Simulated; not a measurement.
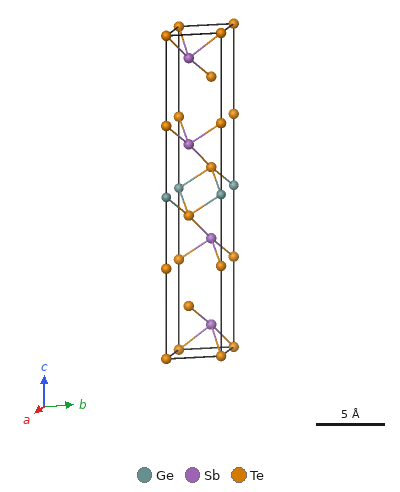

**Figure 1.** The structure as given in the input (ball-and-stick view of the cell of the calculation, seen slightly off an axis). An atom can appear more than once, as a periodic image.

**GeSb4Te7: geometry relaxation (part 1 of 2)**

- system: GeSb4Te7 (12 atoms in the cell)
- method: DFT r2SCAN, scalar-relativistic, plane waves, PAW, no spin polarisation

The structure derives from a Materials Project entry. It belongs to a series of runs on one base structure; here: volume × 0.94, shape and atoms relaxed.

### Output
```
Engine: dft, x86_64-unknown-linux-gnu
Pseudopotentials: kind: paw
Pseudopotential: Ge, paw, valence charge 14, recommended cutoff 500 eV (meta_gga), Ge.paw
Pseudopotential: Sb, paw, valence charge 15, recommended cutoff 500 eV (meta_gga), Sb.paw
Pseudopotential: Te, paw, valence charge 16, recommended cutoff 500 eV (meta_gga), Te.paw
Functional definition: r2SCAN
  parameter k0 = 0.174
  parameter k1 = 0.065
  parameter a1 = 4.9479
  exchange = r2scan_x(k0 = k0, k1 = k1, a1 = a1)
  correlation = r2scan_c
Crystal: 12 atoms, lattice volume = 372.215 Å³
Basis set: ecut = 500 eV, 9513 PW (Γ), exchange–correlation on 128×128×720 points (64 copies of the dense FFT grid, shifted against one another)
Bands: 112, of which v1, the nominal top of the filled ones, is band 93 counted from 1 (92 counted from 0)
Symmetry: 12 space group operations
Space group: P-3m1 (ITA 164), of the structure as read, at distance tolerance 7.2e-5 Å
k-points: 14 of 72
Non-local potential: Ge, projectors of the file, l = 0: 2, l = 1: 2, l = 2: 3, l = 3: 1
Non-local potential: Sb, projectors of the file, l = 0: 2, l = 1: 2, l = 2: 2, l = 3: 2
Non-local potential: Te, projectors of the file, l = 0: 2, l = 1: 2, l = 2: 2, l = 3: 2
PAW form: soft (Blöchl's): semilocal exchange-correlation on the pseudo side does not see the compensation charge
PAW frozen core: Ge, regenerated for the run's functional (the file was generated under x = pbe(κ = 0.804, μ = 0.2195149727645171), c = pbe(β = 0.06672455060314922))
PAW frozen core: Sb, regenerated for the run's functional (the file was generated under x = pbe(κ = 0.804, μ = 0.2195149727645171), c = pbe(β = 0.06672455060314922))
PAW frozen core: Te, regenerated for the run's functional (the file was generated under x = pbe(κ = 0.804, μ = 0.2195149727645171), c = pbe(β = 0.06672455060314922))
PAW one-centre angular grid: Ge, 590 points (default); XC on 160 Gauss nodes
PAW one-centre angular grid: Sb, 590 points (default); XC on 160 Gauss nodes
PAW one-centre angular grid: Te, 590 points (default); XC on 160 Gauss nodes
Initial density: superposition of atomic densities (neutral atoms: chi_scale 0, normalization atom), corrected by the library's trained network
Initial wavefunctions: pseudopotential atomic-orbital guess
Functional: x = r2scan, c = r2scan; τ floored in thin density (d = 2e-4 eV/Å³)
SCF iter   1: F=—  HF=-79264.327220 eV  |F-HF|=—  |Δ(HF+E_count)|=         —  Δρ=3.76e-3  dr2=8.13e-2  dr2_τ=8.34e-3  ethr=1.77e-3  ⟨swp⟩=6.4  Hψ=5962  notcnv=0  defer=43
preconditioner: auto → Resta (q_TF=auto, 2.430 Å⁻¹)  ε∞=4.1  [insulator: Δε(μ)=0.362 eV  Ē_g=8.896 eV  σ=0.020 eV  W_gap=1.00  n_scr=96 (ndim 8)  ℏωp=15.6 eV  f_vac=0.019  D(μ)=0.00/eV (n_scr^D=0)  ε∞_Penn≈4.1]
SCF iter   2: F=—  HF=-79264.394061 eV  |F-HF|=—  |Δ(HF+E_count)|=   6.68e-2  Δρ=2.04e-3  dr2=4.37e-2  dr2_τ=2.12e-4  ethr=4.37e-5  ⟨swp⟩=3.0  Hψ=2518  notcnv=0  defer=169
SCF iter   3: F=—  HF=-79264.396066 eV  |F-HF|=—  |Δ(HF+E_count)|=   2.01e-3  Δρ=1.29e-3  dr2=3.93e-2  dr2_τ=1.30e-4  ethr=2.35e-5  ⟨swp⟩=2.8  Hψ=1757  notcnv=0  defer=169
SCF iter   4: F=—  HF=-79264.395212 eV  |F-HF|=—  |Δ(HF+E_count)|=   8.54e-4  Δρ=5.66e-4  dr2=2.27e-3  dr2_τ=3.18e-5  ethr=2.11e-5  ⟨swp⟩=2.3  Hψ=1662  notcnv=0  defer=169
SCF iter   5: F=—  HF=-79264.395518 eV  |F-HF|=—  |Δ(HF+E_count)|=   3.06e-4  Δρ=1.95e-4  dr2=2.89e-4  dr2_τ=3.43e-6  ethr=1.22e-6  ⟨swp⟩=1.4  Hψ=1747  notcnv=0  defer=169
SCF iter   6: F=—  HF=-79264.395561 eV  |F-HF|=—  |Δ(HF+E_count)|=   4.32e-5  Δρ=9.07e-5  dr2=5.97e-5  dr2_τ=5.07e-7  ethr=1.55e-7  ⟨swp⟩=2.0  Hψ=1648  notcnv=0  defer=169
SCF iter   7: F=—  HF=-79264.395637 eV  |F-HF|=—  |Δ(HF+E_count)|=   7.58e-5  Δρ=3.00e-5  dr2=3.72e-6  dr2_τ=6.62e-8  ethr=3.21e-8  ⟨swp⟩=2.0  Hψ=1978  notcnv=0  defer=169
SCF iter   8: F=—  HF=-79264.395638 eV  |F-HF|=—  |Δ(HF+E_count)|=   1.61e-6  Δρ=8.47e-6  dr2=3.39e-7  dr2_τ=3.67e-9  ethr=2.00e-9  ⟨swp⟩=2.0  Hψ=1931  notcnv=0  defer=169
SCF iter   9: F=-79264.395638 eV  HF=-79264.395638 eV  |F-HF|=1.63e-9  |Δ(HF+E_count)|=   4.03e-8  Δρ=2.44e-6  dr2=2.10e-8  dr2_τ=3.74e-10  ethr=5.38e-11  ⟨swp⟩=17.1  Hψ=13095  notcnv=0
SCF 1 converged in 9 iterations: F = -79264.395638 eV  dr2 = 2.10e-8
  greatest PAW one-centre occupation: 0.998 electrons in one spin orbital (limit 2), on the Ge atom at site 0 (counted from 0), in its partial waves of l = 2
relax step   1: F+E_penalty+E_count = -79264.39563834 eV  Δ(F+E_penalty+E_count) = +0.000e0 eV  max|allowed force component| = 2.371e-1 eV/Å  Δτ_max = 0.0000 Å  P = +2.559 GPa  Ω = 372.215 Å³  fix = [volume]  reactions: volume +2.559 GPa  (9 SCF iters, dr2 threshold 1.00e-7 eV, accepted)
Basis set: ecut = 500 eV, 9537 PW (Γ), exchange–correlation on 128×128×720 points (64 copies of the dense FFT grid, shifted against one another)
Initial density: handed on by an earlier stage of this run
Initial wavefunctions: those handed on with the density
iter 1 solved again at ethr=7.48e-5 eV; its pass at ethr=3.10e-3 eV (dr2=1.39e-1 eV) is discarded
SCF iter   1: F=—  HF=-79263.296249 eV  |F-HF|=—  |Δ(HF+E_count)|=         —  Δρ=4.88e-3  dr2=1.38e-1  dr2_τ=1.52e0  ethr=7.48e-5  ⟨swp⟩=3.2  Hψ=7128  notcnv=0
preconditioner: auto → LDOS  [insulator: Δε(μ)=0.117 eV  Ē_g=8.721 eV  σ=0.020 eV  W_gap=0.52  n_scr=96 (ndim 8)  ℏωp=15.6 eV  f_vac=0.013  D(μ)=1.77/eV (n_scr^D=6)  ε∞_Penn≈4.2  β→1.0]
SCF iter   2: F=—  HF=-79264.418621 eV  |F-HF|=—  |Δ(HF+E_count)|=    1.12e0  Δρ=5.11e-3  dr2=3.82e-1  dr2_τ=1.97e-3  ethr=7.44e-5  ⟨swp⟩=4.8  Hψ=4026  notcnv=0  recentre
preconditioner: auto → Resta (q_TF=auto, 2.430 Å⁻¹)  ε∞=4.2  [insulator: Δε(μ)=0.142 eV  Ē_g=8.754 eV  σ=0.020 eV  W_gap=1.00  n_scr=96 (ndim 8)  ℏωp=15.6 eV  f_vac=0.012  D(μ)=0.00/eV (n_scr^D=0)  ε∞_Penn≈4.2  β→0.5]
SCF iter   3: F=—  HF=-79264.355052 eV  |F-HF|=—  |Δ(HF+E_count)|=   6.36e-2  Δρ=2.43e-3  dr2=2.09e-2  dr2_τ=2.12e-4  ethr=7.44e-5  ⟨swp⟩=3.1  Hψ=2824  notcnv=0  defer=155
SCF iter   4: F=—  HF=-79264.356318 eV  |F-HF|=—  |Δ(HF+E_count)|=   1.27e-3  Δρ=1.27e-3  dr2=1.73e-2  dr2_τ=7.38e-5  ethr=1.13e-5  ⟨swp⟩=2.4  Hψ=2804  notcnv=0  defer=165
SCF iter   5: F=—  HF=-79264.361510 eV  |F-HF|=—  |Δ(HF+E_count)|=   5.19e-3  Δρ=9.01e-4  dr2=8.63e-2  dr2_τ=7.32e-5  ethr=9.28e-6  ⟨swp⟩=2.6  Hψ=1924  notcnv=0  defer=165  recentre
SCF iter   6: F=—  HF=-79264.356982 eV  |F-HF|=—  |Δ(HF+E_count)|=   4.53e-3  Δρ=4.21e-4  dr2=1.63e-3  dr2_τ=7.87e-6  ethr=9.28e-6  ⟨swp⟩=2.2  Hψ=1784  notcnv=0  defer=165
SCF iter   7: F=—  HF=-79264.356712 eV  |F-HF|=—  |Δ(HF+E_count)|=   2.71e-4  Δρ=1.47e-4  dr2=1.15e-4  dr2_τ=9.05e-7  ethr=8.78e-7  ⟨swp⟩=1.4  Hψ=1851  notcnv=0  defer=165
SCF iter   8: F=—  HF=-79264.356777 eV  |F-HF|=—  |Δ(HF+E_count)|=   6.54e-5  Δρ=3.98e-5  dr2=8.69e-6  dr2_τ=6.56e-8  ethr=6.20e-8  ⟨swp⟩=2.1  Hψ=2077  notcnv=0  defer=165
SCF iter   9: F=-79264.356776 eV  HF=-79264.356776 eV  |F-HF|=9.29e-8  |Δ(HF+E_count)|=   8.05e-7  Δρ=6.89e-6  dr2=2.12e-7  dr2_τ=3.03e-9  ethr=6.45e-10  ⟨swp⟩=15.5  Hψ=14681  notcnv=0
SCF 2 converged in 9 iterations: F = -79264.356776 eV  dr2 = 2.12e-7
relax step   2: F+E_penalty+E_count = -79264.35677639 eV  Δ(F+E_penalty+E_count) = +3.886e-2 eV  max|allowed force component| = 3.630e-1 eV/Å  Δτ_max = 0.1927 Å  P = +1.012 GPa  Ω = 372.215 Å³  energy of the carried Pulay correction = -1.819e-17 eV  fix = [volume]  (9 SCF iters, dr2 threshold 1.20e-6 eV, rejected (line search))
Basis set: ecut = 500 eV, 9501 PW (Γ), exchange–correlation on 128×128×720 points (64 copies of the dense FFT grid, shifted against one another)
iter 1 solved again at ethr=9.76e-6 eV; its pass at ethr=3.10e-3 eV (dr2=1.82e-2 eV) is discarded
SCF iter   1: F=—  HF=-79264.003548 eV  |F-HF|=—  |Δ(HF+E_count)|=         —  Δρ=2.49e-3  dr2=1.87e-2  dr2_τ=5.28e-1  ethr=9.76e-6  ⟨swp⟩=3.8  Hψ=6661  notcnv=0
preconditioner: auto → Resta (q_TF=auto, 2.430 Å⁻¹)  ε∞=4.1  [insulator: Δε(μ)=0.254 eV  Ē_g=8.820 eV  σ=0.020 eV  W_gap=1.00  n_scr=96 (ndim 8)  ℏωp=15.6 eV  f_vac=0.018  D(μ)=0.00/eV (n_scr^D=0)  ε∞_Penn≈4.1]
SCF iter   2: F=—  HF=-79264.421001 eV  |F-HF|=—  |Δ(HF+E_count)|=   4.17e-1  Δρ=1.62e-3  dr2=7.50e-3  dr2_τ=1.54e-4  ethr=9.76e-6  ⟨swp⟩=3.6  Hψ=3715  notcnv=0
SCF iter   3: F=—  HF=-79264.422046 eV  |F-HF|=—  |Δ(HF+E_count)|=   1.05e-3  Δρ=8.59e-4  dr2=3.75e-3  dr2_τ=3.15e-5  ethr=4.03e-6  ⟨swp⟩=2.1  Hψ=1787  notcnv=0
SCF iter   4: F=—  HF=-79264.423042 eV  |F-HF|=—  |Δ(HF+E_count)|=   9.96e-4  Δρ=4.07e-4  dr2=1.08e-2  dr2_τ=1.36e-5  ethr=2.02e-6  ⟨swp⟩=2.6  Hψ=2009  notcnv=0  recentre
SCF iter   5: F=—  HF=-79264.422618 eV  |F-HF|=—  |Δ(HF+E_count)|=   4.24e-4  Δρ=1.14e-4  dr2=6.97e-4  dr2_τ=1.94e-6  ethr=2.02e-6  ⟨swp⟩=2.4  Hψ=1853  notcnv=0
SCF iter   6: F=—  HF=-79264.422589 eV  |F-HF|=—  |Δ(HF+E_count)|=   2.92e-5  Δρ=7.05e-5  dr2=3.10e-5  dr2_τ=2.44e-7  ethr=3.75e-7  ⟨swp⟩=1.3  Hψ=1609  notcnv=0  defer=1
SCF iter   7: F=—  HF=-79264.422601 eV  |F-HF|=—  |Δ(HF+E_count)|=   1.23e-5  Δρ=1.68e-5  dr2=1.08e-6  dr2_τ=2.96e-8  ethr=1.67e-8  ⟨swp⟩=2.0  Hψ=2001  notcnv=0  defer=1
SCF iter   8: F=—  HF=-79264.422683 eV  |F-HF|=—  |Δ(HF+E_count)|=   8.20e-5  Δρ=3.62e-6  dr2=8.26e-8  dr2_τ=1.53e-9  ethr=5.79e-10  ⟨swp⟩=2.0  Hψ=2745  notcnv=0  defer=1
SCF iter   9: F=—  HF=-79264.422683 eV  |F-HF|=—  |Δ(HF+E_count)|=   3.14e-9  Δρ=1.59e-6  dr2=1.05e-8  dr2_τ=1.63e-10  ethr=4.44e-11  ⟨swp⟩=2.0  Hψ=2789  notcnv=0  defer=1
SCF iter  10: F=—  HF=-79264.422683 eV  |F-HF|=—  |Δ(HF+E_count)|=   5.30e-9  Δρ=4.93e-7  dr2=1.48e-9  dr2_τ=2.84e-11  ethr=5.65e-12  ⟨swp⟩=2.0  Hψ=2087  notcnv=0  defer=1
SCF iter  11: F=-79264.422683 eV  HF=-79264.422683 eV  |F-HF|=5.82e-11  |Δ(HF+E_count)|=  2.62e-10  Δρ=1.39e-7  dr2=9.79e-11  dr2_τ=1.92e-12  ethr=1.00e-12  ⟨swp⟩=9.1  Hψ=8550  notcnv=0
SCF 3 converged in 11 iterations: F = -79264.422683 eV  dr2 = 9.79e-11
relax step   3: F+E_penalty+E_count = -79264.42268336 eV  Δ(F+E_penalty+E_count) = -2.705e-2 eV  max|allowed force component| = 2.578e-2 eV/Å  Δτ_max = 0.0812 Å  P = +1.839 GPa  Ω = 372.215 Å³  energy of the carried Pulay correction = -1.819e-17 eV  fix = [volume]  reactions: volume +1.839 GPa  (11 SCF iters, accepted)
Basis set: ecut = 500 eV, 9477 PW (Γ), exchange–correlation on 128×128×720 points (64 copies of the dense FFT grid, shifted against one another)
iter 1 solved again at ethr=1.48e-7 eV; its pass at ethr=3.10e-3 eV (dr2=2.76e-4 eV) is discarded
SCF iter   1: F=—  HF=-79264.422095 eV  |F-HF|=—  |Δ(HF+E_count)|=         —  Δρ=1.13e-4  dr2=2.73e-4  dr2_τ=1.03e-3  ethr=1.48e-7  ⟨swp⟩=3.1  Hψ=7359  notcnv=0
preconditioner: auto → Resta (q_TF=auto, 2.430 Å⁻¹)  ε∞=4.1  [insulator: Δε(μ)=0.255 eV  Ē_g=8.824 eV  σ=0.020 eV  W_gap=1.00  n_scr=96 (ndim 8)  ℏωp=15.6 eV  f_vac=0.017  D(μ)=0.00/eV (n_scr^D=0)  ε∞_Penn≈4.1]
SCF iter   2: F=—  HF=-79264.422828 eV  |F-HF|=—  |Δ(HF+E_count)|=   7.33e-4  Δρ=7.75e-5  dr2=1.32e-4  dr2_τ=6.95e-7  ethr=1.47e-7  ⟨swp⟩=2.0  Hψ=2030  notcnv=0
SCF iter   3: F=—  HF=-79264.422821 eV  |F-HF|=—  |Δ(HF+E_count)|=   7.29e-6  Δρ=5.78e-5  dr2=2.53e-5  dr2_τ=1.21e-7  ethr=7.09e-8  ⟨swp⟩=1.1  Hψ=1569  notcnv=0
SCF iter   4: F=—  HF=-79264.422884 eV  |F-HF|=—  |Δ(HF+E_count)|=   6.36e-5  Δρ=2.69e-5  dr2=1.37e-5  dr2_τ=7.66e-8  ethr=1.36e-8  ⟨swp⟩=1.4  Hψ=1600  notcnv=0
SCF iter   5: F=—  HF=-79264.422884 eV  |F-HF|=—  |Δ(HF+E_count)|=   1.85e-7  Δρ=8.70e-6  dr2=4.73e-7  dr2_τ=1.70e-8  ethr=7.35e-9  ⟨swp⟩=1.6  Hψ=1659  notcnv=0
SCF iter   6: F=—  HF=-79264.422885 eV  |F-HF|=—  |Δ(HF+E_count)|=   3.25e-8  Δρ=5.06e-6  dr2=1.17e-7  dr2_τ=1.02e-9  ethr=2.55e-10  ⟨swp⟩=2.0  Hψ=2220  notcnv=0
SCF iter   7: F=-79264.422885 eV  HF=-79264.422885 eV  |F-HF|=7.28e-10  |Δ(HF+E_count)|=   3.42e-8  Δρ=9.15e-7  dr2=4.79e-9  dr2_τ=9.62e-11  ethr=2.23e-11  ⟨swp⟩=11.8  Hψ=10344  notcnv=0
SCF 4 converged in 7 iterations: F = -79264.422885 eV  dr2 = 4.79e-9
relax step   4: F+E_penalty+E_count = -79264.42288455 eV  Δ(F+E_penalty+E_count) = -2.012e-4 eV  max|allowed force component| = 2.536e-3 eV/Å  Δτ_max = 0.0047 Å  P = +1.838 GPa  Ω = 372.215 Å³  energy of the carried Pulay correction = +1.213e-17 eV  fix = [volume]  reactions: volume +1.838 GPa  (7 SCF iters, dr2 threshold 4.15e-8 eV, accepted)
Initial wavefunctions: pseudopotential atomic-orbital guess (no wavefunctions were taken with the density)
iter 1 solved again at ethr=3.17e-7 eV; its pass at ethr=3.10e-3 eV (dr2=5.89e-4 eV) is discarded
SCF iter   1: F=—  HF=-79264.422827 eV  |F-HF|=—  |Δ(HF+E_count)|=         —  Δρ=1.49e-5  dr2=3.69e-8  dr2_τ=1.23e-7  ethr=3.17e-7  ⟨swp⟩=4.1  Hψ=10560  notcnv=0
eigensolver tolerance schedule: the retry pair's looser diagonalisation over-reported the residual by 15973.01 of it (diagonalisation noise at an unbounded share of the residual, at the tolerance the schedule requests for it); recorded, not acted on — ethr = c·dr2/N_el stays at c = 1.0e-1
preconditioner: auto → Resta (q_TF=auto, 2.430 Å⁻¹)  ε∞=4.1  [insulator: Δε(μ)=0.254 eV  Ē_g=8.824 eV  σ=0.020 eV  W_gap=1.00  n_scr=96 (ndim 8)  ℏωp=15.6 eV  f_vac=0.017  D(μ)=0.00/eV (n_scr^D=0)  ε∞_Penn≈4.1]
SCF iter   2: F=—  HF=-79264.422911 eV  |F-HF|=—  |Δ(HF+E_count)|=   8.39e-5  Δρ=7.55e-6  dr2=1.06e-8  dr2_τ=3.82e-8  ethr=1.98e-11  ⟨swp⟩=3.9  Hψ=4140  notcnv=0
SCF iter   3: F=—  HF=-79264.422912 eV  |F-HF|=—  |Δ(HF+E_count)|=   1.51e-6  Δρ=1.79e-6  dr2=8.74e-9  dr2_τ=2.01e-9  ethr=5.72e-12  ⟨swp⟩=2.0  Hψ=2100  notcnv=0
SCF iter   4: F=—  HF=-79264.422912 eV  |F-HF|=—  |Δ(HF+E_count)|=   8.18e-8  Δρ=4.29e-7  dr2=7.58e-9  dr2_τ=7.36e-11  ethr=4.70e-12  ⟨swp⟩=2.0  Hψ=1875  notcnv=0
SCF iter   5: F=—  HF=-79264.422912 eV  |F-HF|=—  |Δ(HF+E_count)|=   1.22e-9  Δρ=1.89e-7  dr2=9.79e-10  dr2_τ=4.28e-12  ethr=4.07e-12  ⟨swp⟩=1.0  Hψ=1568  notcnv=0
SCF iter   6: F=-79264.422912 eV  HF=-79264.422912 eV  |F-HF|=2.91e-11  |Δ(HF+E_count)|=  8.73e-11  Δρ=7.11e-8  dr2=7.83e-11  dr2_τ=3.69e-13  ethr=1.00e-12  ⟨swp⟩=7.7  Hψ=7125  notcnv=0
SCF 5 converged in 6 iterations: F = -79264.422912 eV  dr2 = 7.83e-11
relax step   5: F+E_penalty+E_count = -79264.42291214 eV  Δ(F+E_penalty+E_count) = -2.759e-5 eV  max|allowed force component| = 2.531e-3 eV/Å  Δτ_max = 0.0000 Å  P = +1.838 GPa  Ω = 372.215 Å³  fix = [volume]  reactions: volume +1.838 GPa  stress off target by 1.22e-2 GPa on what of the cell is left free  SCF on the basis re-selected at this cell (its energy is not comparable with the rows above)  (6 SCF iters)
```

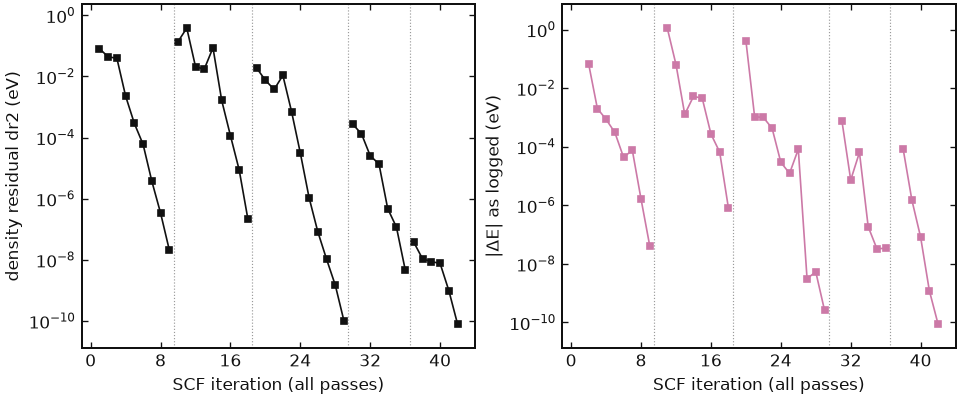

**Figure 2.** Convergence of the self-consistent field: density residual dr2 and size of the energy change against the SCF iteration. The dotted lines part the SCF passes of the relaxation: geometry steps, rejected trials and re-solves on a re-selected basis. The 5 passes take 6 to 11 iterations each, 42 in all.

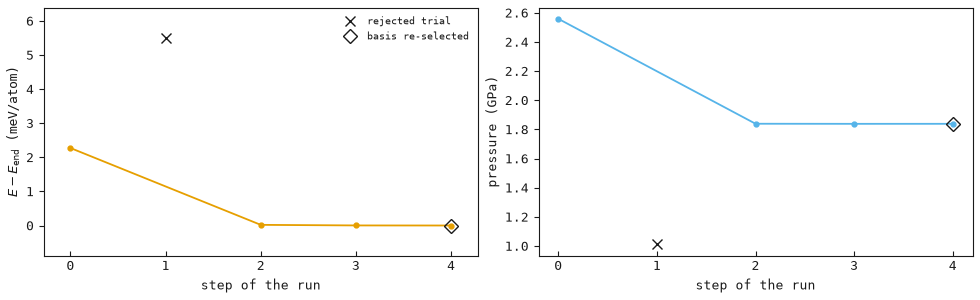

**Figure 3.** Progress of the relaxation, step by step (the first geometry is step 0 here and step 1 in the log).

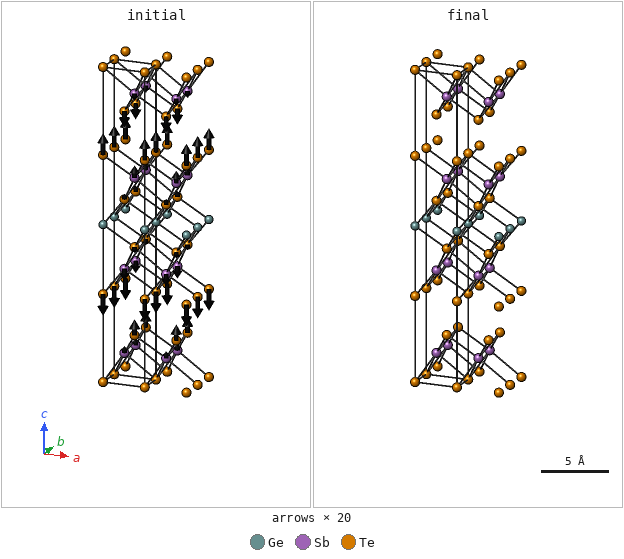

**Figure 4.** Before (left) and after (right) the relaxation, at one scale (ball-and-stick view of the cell of the calculation, repeated 2 × 2 × 1, seen slightly off an axis). The black arrows give the displacements (without the part carried along by the change of the cell), magnified 20 times. The largest moves relative to the cell, 0.083 Å, are those of Te8 and Te12. Largest moves by element: Te 0.083 Å, Sb 0.047 Å. Ge stays in place. The drawn cell changes at constant volume: a = b 4.223 → 4.242 Å (+0.5 %), c 24.098 → 23.879 Å (−0.9 %). Among the contacts that change: Sb2–Te6 2.964 → 2.984 Å, Sb2–Te11 3.131 → 3.145 Å, Ge1–Te10 2.949 → 2.962 Å, Sb3–Te9 3.148 → 3.161 Å. The space group stays P-3m1 (No. 164). The energy falls by 2.3 meV per atom in 3 geometry steps. Largest force component: 0.24 eV/Å at the start, 0.0025 eV/Å at the end. Pressure: 2.56 GPa at the start and 1.84 GPa at the end. The line search rejected the trial step at point 1 (counted from 0) and went back. A last SCF at the same geometry on a re-selected plane-wave basis shifts the energy by next to nothing (0.0 meV per atom). (Atoms are counted from 1 in the order of the input.)

```
basis re-selected at this cell: Δ(F+E_penalty+E_count) = -2.759e-5 eV, ΔP = +0.000 GPa vs the last step (what re-selecting the basis moved, of the pressure what is left beyond the Pulay correction that the steps carried, after the strain that the cell walked since its last selection, with what the two solves' SCF thresholds leave and, on support functions, any second-order correction that the steps lacked; it is no measure of the basis error at this ecutwfc). This SCF's stress stands 1.22e-2 GPa from its target on what of the cell is left free (relax.cell.stress_tol is 1.00e-1 GPa) and its largest allowed force component is 2.53e-3 eV/Å (relax.f_tol is 1.00e-2 eV/Å): within both
SCF converged after 6 iterations
Free energy (F): -79264.422912 eV
Harris-Foulkes:  -79264.422912 eV  (|F-HF|=2.91e-11)
Internal energy: -79264.422912 eV  (E = F + TS)
E sigma→0 (E₀):  -79264.422912 eV
Fermi energy:    9.701487 eV
--- Per-component energies (eV) ---
  E_band       = -2761.731169
  E_kinetic    = 2194.110952
  E_local      = -18272.866177  (includes V_loc(G=0)·N_el)
  E_nonlocal   = -309.522879
  E_hartree    = 9939.219742
  E_xc         = -1384.204438
  E_vxc        = -1260.066049  (∫ρ·V_xc dr)
  E_paw        = -53235.380814  (= ΣΔE_a)
  E_vpaw       = -5071.124577  (= ΣTr[D̂ρ^β])
  E_aug_tail   = -0.000246  (compensation charges beyond the density's cutoff)
  E_vtau       = 79.298029  (kinetic-family band-sum trace: ∫τ·v_τ [+ j·A + Jᵃ·Aᵃ] dr)
  E_ewald      = -18198.711423
  E_core_change = 2.932370  (= ΣΔE_core)
  E_smearing   = -0.000000  (= −TS)
  E_closure    = 0.000000  (closes the sum)
  Σ components = -79264.422912   (vs F -79264.422912, Δ=0.00e0)
```

Time and hardware: the r2SCAN fixed-volume relaxation behind this (12 atoms in its input) took 4.2 min (wall time) on 4 threads of AMD EPYC (Zen 3), with a peak memory of 2.4 GiB. Command: `dft run input.yaml --threads 4 --pin off --max-ram 10240MiB --backend cpu --events-out ev --progress --plain --runs-dir out`. The host was shared, and the program was a development build.
